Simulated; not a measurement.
## Band-structure calculation of PbO

- system: PbO (Pbcm, 8 atoms in the cell)
- method: DFT, PBE, plane waves, PAW, no spin polarisation

The structure derives from an entry of the Crystallography Open Database. The geometry comes from this level: r2scan-rvv10. Figures and captions count atoms from 1; the log counts them from 0 in places.

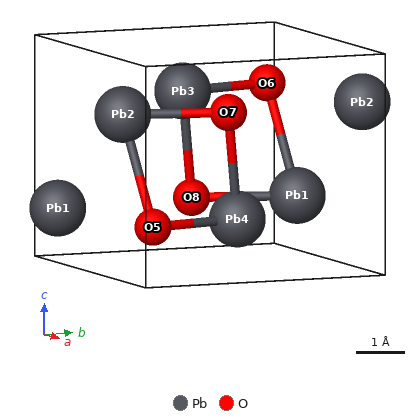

Figure 1. The structure (ball-and-stick view of the cell of the calculation, seen slightly off an axis; atoms are numbered from 1 in the order of the input).

Summary:

| quantity | value |
| --- | --- |
| outcome | converged |
| space group (tolerance 0.01 Å) | Pbcm (57) |
| electrons treated | 80 |
| free energy | −49893.9697 eV |
| Fermi energy | 9.420 eV |
| gap on the k-point mesh | 2.14 eV |
| pressure | 4.64 GPa |
| largest force (length of the vector) | 0.388 eV/Å |
| hardware | 4 threads of Arm Neoverse V2, 24 GiB of memory available, shared host |
| wall time | 8.1 s (CPU time 32 s) |
| peak memory | 0.71 GiB |

Remarks:

Spin–orbit coupling is left out, which matters for Pb.

Input:
```yaml
crystal:
  lattice:
    - [5.9308856117, 0.0, 0.0]
    - [0.0, 5.5012422457, 0.0]
    - [0.0, 0.0, 4.7082397502]
  atoms:
    - { symbol: Pb, position: [0.2297951334, -0.0107543641, 0.25] }
    - { symbol: Pb, position: [0.7702048666, 1.0107543641, 0.75] }
    - { symbol: Pb, position: [0.2297951334, 0.5107543641, 0.75] }
    - { symbol: Pb, position: [0.7702048666, 0.4892456359, 0.25] }
    - { symbol: O, position: [0.8668887855, 0.0925092814, 0.25] }
    - { symbol: O, position: [0.1331112145, 0.9074907186, 0.75] }
    - { symbol: O, position: [0.8668887855, 0.4074907186, 0.75] }
    - { symbol: O, position: [0.1331112145, 0.5925092814, 0.25] }
kpoints:
  mp_grid: { grid: [4, 6, 6] }
  band_path:
    path:
      - [[0.0, 0.0, 0.0], [0.5, 0.0, 0.0], [0.5, 0.5, 0.0], [0.0, 0.5, 0.0], [0.0, 0.0, 0.0], [0.0, 0.0, 0.5], [0.5, 0.0, 0.5], [0.5, 0.5, 0.5], [0.0, 0.5, 0.5], [0.0, 0.0, 0.5]]
      - [[0.5, 0.0, 0.0], [0.5, 0.0, 0.5]]
      - [[0.0, 0.5, 0.0], [0.0, 0.5, 0.5]]
      - [[0.5, 0.5, 0.0], [0.5, 0.5, 0.5]]
    npoints: 10
hamiltonian:
  xc: pbe
scf:
  occupations: { method: fermi_dirac, width: 0.02 }
  n_extra_bands: 6
output:
  forces: true
  stress: true
  eigenvalues: true
```

Launched with:
```bash
dft run input.yaml --threads 4 --pin off --max-ram 7372MiB --backend cpu --events-out ev --progress --plain --runs-dir out
```

The program's output:
```
scf.n_extra_bands = 6 over 40 filled bands (N_el = 80.0): the run solves 46 bands
Engine: dft, aarch64-unknown-linux-gnu
Pseudopotentials: kind: paw
Pseudopotential: Pb, paw, valence charge 14, recommended cutoff 420 eV (normal), Pb.paw
Pseudopotential: O, paw, valence charge 6, recommended cutoff 420 eV (normal), O.paw
Functional definition: PBE
  parameter kappa = 0.804
  parameter beta = 0.06672455060314922
  exchange = pbe_x(kappa = kappa, mu = beta*pi^2/3)
  correlation = pbe_c(beta = beta)
Crystal: 8 atoms, lattice volume = 153.617 Å³
Basis set: ecut = 420 eV, 3003 PW (Γ), exchange–correlation on 80×80×64 points (8 copies of the dense FFT grid, shifted against one another)
Bands: 46, of which v1, the nominal top of the filled ones, is band 40 counted from 1 (39 counted from 0)
Symmetry: 8 space group operations
Space group: Pbcm (ITA 57), of the structure as read, at distance tolerance 5.4e-5 Å
k-points: 48 of 144
Non-local potential: Pb, projectors of the file, l = 0: 2, l = 1: 2, l = 2: 2, l = 3: 2
Non-local potential: O, projectors of the file, l = 0: 2, l = 1: 2, l = 2: 1
PAW form: soft (Blöchl's): semilocal exchange-correlation on the pseudo side does not see the compensation charge
PAW one-centre angular grid: Pb, 590 points (default); XC on 64 Gauss nodes
PAW one-centre angular grid: O, 110 points (default); XC on 64 Gauss nodes
Initial density: superposition of atomic densities (neutral atoms: chi_scale 0, normalization atom), corrected by the library's trained network
Initial wavefunctions: pseudopotential atomic-orbital guess
Functional: x = pbe(κ = 0.804, μ = 0.2195149727645171), c = pbe(β = 0.06672455060314922)
SCF iter   1: F=—  HF=-49893.966015 eV  |F-HF|=—  |Δ(HF+E_count)|=         —  Δρ=1.51e-3  dr2=2.83e-3  ethr=1.77e-3  ⟨swp⟩=7.8  Hψ=9853  notcnv=0
preconditioner: auto → Resta (q_TF=auto, 2.447 Å⁻¹)  ε∞=4.3  [insulator: Δε(μ)=2.138 eV  Ē_g=14.841 eV  σ=0.020 eV  W_gap=1.00  n_scr=34 (ndim 8)  ℏωp=26.8 eV  f_vac=0.008  D(μ)=0.00/eV (n_scr^D=0)  ε∞_Penn≈4.3]
SCF iter   2: F=—  HF=-49893.969121 eV  |F-HF|=—  |Δ(HF+E_count)|=   3.11e-3  Δρ=8.45e-4  dr2=8.34e-4  ethr=3.54e-6  ⟨swp⟩=3.1  Hψ=4981  notcnv=0  defer=75
SCF iter   3: F=—  HF=-49893.969680 eV  |F-HF|=—  |Δ(HF+E_count)|=   5.59e-4  Δρ=3.54e-4  dr2=1.85e-4  ethr=1.04e-6  ⟨swp⟩=2.4  Hψ=3401  notcnv=0  defer=75
SCF iter   4: F=—  HF=-49893.969704 eV  |F-HF|=—  |Δ(HF+E_count)|=   2.38e-5  Δρ=9.64e-5  dr2=1.83e-5  ethr=2.31e-7  ⟨swp⟩=2.0  Hψ=2740  notcnv=0  defer=75
SCF iter   5: F=—  HF=-49893.969673 eV  |F-HF|=—  |Δ(HF+E_count)|=   3.10e-5  Δρ=2.20e-5  dr2=5.14e-7  ethr=2.29e-8  ⟨swp⟩=2.0  Hψ=2928  notcnv=0  defer=75
SCF iter   6: F=-49893.969674 eV  HF=-49893.969674 eV  |F-HF|=8.03e-9  |Δ(HF+E_count)|=   7.33e-7  Δρ=4.31e-6  dr2=2.71e-8  ethr=1.25e-10  ⟨swp⟩=10.3  Hψ=11255  notcnv=0
SCF 1 converged in 6 iterations: F = -49893.969674 eV  dr2 = 2.71e-8
  greatest PAW one-centre occupation: 0.983 electrons in one spin orbital (limit 2), on the Pb atom at site 1 (counted from 0), in its partial waves of l = 2
NSCF: frozen V_eff on 124 k-points
SCF converged after 6 iterations
Free energy (F): -49893.969674 eV
Harris-Foulkes:  -49893.969674 eV  (|F-HF|=8.03e-9)
Internal energy: -49893.969674 eV  (E = F + TS)
E sigma→0 (E₀):  -49893.969674 eV
Fermi energy:    9.419619 eV
--- Per-component energies (eV) ---
  E_band       = -175.094098
  E_kinetic    = 1856.183381
  E_local      = -6133.998623  (includes V_loc(G=0)·N_el)
  E_nonlocal   = 1596.174262
  E_hartree    = 2448.198415
  E_xc         = -1178.752235
  E_vxc        = -907.074774  (∫ρ·V_xc dr)
  E_paw        = -42255.729311  (= ΣΔE_a)
  E_vpaw       = -1482.780181  (= ΣTr[D̂ρ^β])
  E_aug_tail   = 0.009706  (compensation charges beyond the density's cutoff)
  E_ewald      = -6226.055268
  E_smearing   = -0.000000  (= −TS)
  E_closure    = -0.000000  (closes the sum)
  Σ components = -49893.969674   (vs F -49893.969674, Δ=0.00e0)
--- Forces (eV/Å), atoms counted from 1 ---
  atom   1  Pb     0.35164383     0.16389342     0.00000000
  atom   2  Pb    -0.35164383    -0.16389342    -0.00000000
  atom   3  Pb     0.35164383    -0.16389342    -0.00000000
  atom   4  Pb    -0.35164383     0.16389342     0.00000000
  atom   5  O     -0.18544804    -0.10485078    -0.00000000
  atom   6  O      0.18544804     0.10485078     0.00000000
  atom   7  O     -0.18544804     0.10485078     0.00000000
  atom   8  O      0.18544804    -0.10485078    -0.00000000
  max |Σ_I F_I| component: 1.39e-16 eV/Å
--- Stress (GPa, compression-positive) ---
        4.462726       0.000000       0.000000
        0.000000       4.821245       0.000000
        0.000000       0.000000       4.623348
  P = ⅓ Tr σ = 4.6358 GPa (46.358 kbar)
--- Band table (eV; the first three rows and the last of 48) ---
  k-point 0: bands = ["-9.3596", "-9.2396", "-9.1289", "-9.0279", "-7.1711", "-7.1100", "-7.1055", "-7.0989", "-7.0619", "-7.0205", "-7.0126", "-6.9574", "-6.9363", "-6.9172", "-6.8745", "-6.8743", "-6.8595", "-6.8511", "-6.8388", "-6.8177", "-6.7948", "-5.8096", "-5.7948", "-5.6862", "1.4708", "1.9473", "2.2124", "2.8896", "3.7964", "4.3983", "4.4143", "5.5285", "5.7892", "6.3661", "6.4495", "6.4973", "7.0857", "7.1375", "8.0316", "8.3405", "11.6889", "12.2085", "12.9717", "13.6175", "13.9041", "14.4307"]
  k-point 1: bands = ["-9.2958", "-9.2017", "-9.1035", "-9.0099", "-7.1521", "-7.1003", "-7.0981", "-7.0847", "-7.0509", "-7.0179", "-7.0132", "-6.9616", "-6.9409", "-6.9251", "-6.8843", "-6.8783", "-6.8631", "-6.8611", "-6.8461", "-6.8404", "-6.7891", "-5.8310", "-5.8292", "-5.8165", "1.2990", "1.6335", "2.1529", "2.3270", "4.4097", "4.4606", "4.6896", "5.9398", "6.1199", "6.2232", "6.3622", "6.5135", "7.0370", "7.5623", "7.8220", "8.3385", "11.7518", "12.3966", "12.8150", "13.6616", "13.7608", "14.2978"]
  k-point 2: bands = ["-9.1478", "-9.1172", "-9.0575", "-8.9851", "-7.0994", "-7.0802", "-7.0787", "-7.0425", "-7.0287", "-7.0231", "-6.9957", "-6.9685", "-6.9487", "-6.9444", "-6.9152", "-6.9104", "-6.8894", "-6.8694", "-6.8691", "-6.8652", "-6.7372", "-6.1796", "-5.8715", "-5.8641", "0.9956", "1.1358", "1.8782", "1.9673", "4.6932", "4.6975", "5.6246", "5.8992", "6.1682", "6.2890", "6.8535", "6.8777", "7.3710", "7.3947", "7.9008", "8.3173", "11.9870", "12.7905", "12.9443", "13.1287", "13.7080", "13.8681"]
  k-point 47: bands = ["-8.9920", "-8.9920", "-8.9920", "-8.9920", "-7.0837", "-7.0837", "-7.0837", "-7.0837", "-7.0202", "-7.0202", "-7.0202", "-7.0202", "-6.8947", "-6.8947", "-6.8947", "-6.8947", "-6.8529", "-6.8529", "-6.8529", "-6.8529", "-6.3326", "-6.3326", "-6.3326", "-6.3326", "1.0476", "1.0476", "1.0476", "1.0476", "6.1604", "6.1604", "6.1604", "6.1604", "6.8976", "6.8976", "6.8976", "6.8976", "7.7893", "7.7893", "7.7893", "7.7893", "10.8769", "10.8769", "10.8769", "10.8769", "15.3448", "15.3448"]
```

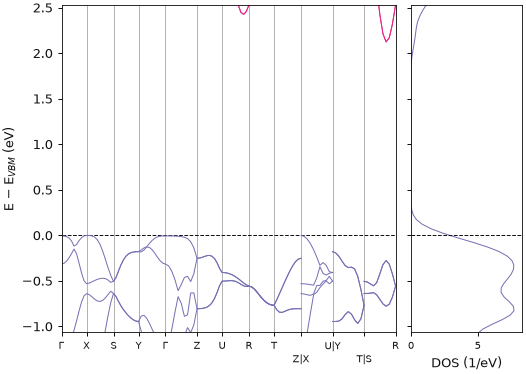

Figure 2. Band structure along Γ–X–S–Y–Γ–Z–U–R–T–Z|X–U|Y–T|S–R and density of states (the curve is built from the levels of the k mesh with Gaussians 0.3 eV wide, which also blur the band edges), with energies from the valence-band top. There is a gap of 2.12 eV on this path, indirect, from X to between S and R.

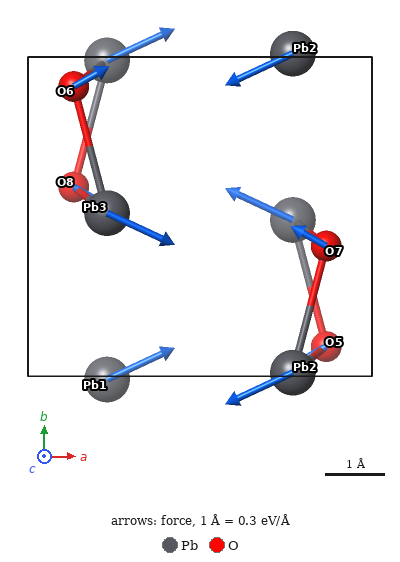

Figure 3. Forces on the atoms as blue arrows (ball-and-stick view of the cell of the calculation, along the c axis; atoms are numbered from 1 in the order of the input). The largest act on all 4 Pb atoms (0.39 eV/Å); all 4 O atoms (0.21 eV/Å). The geometry is not a stationary point of this energy.
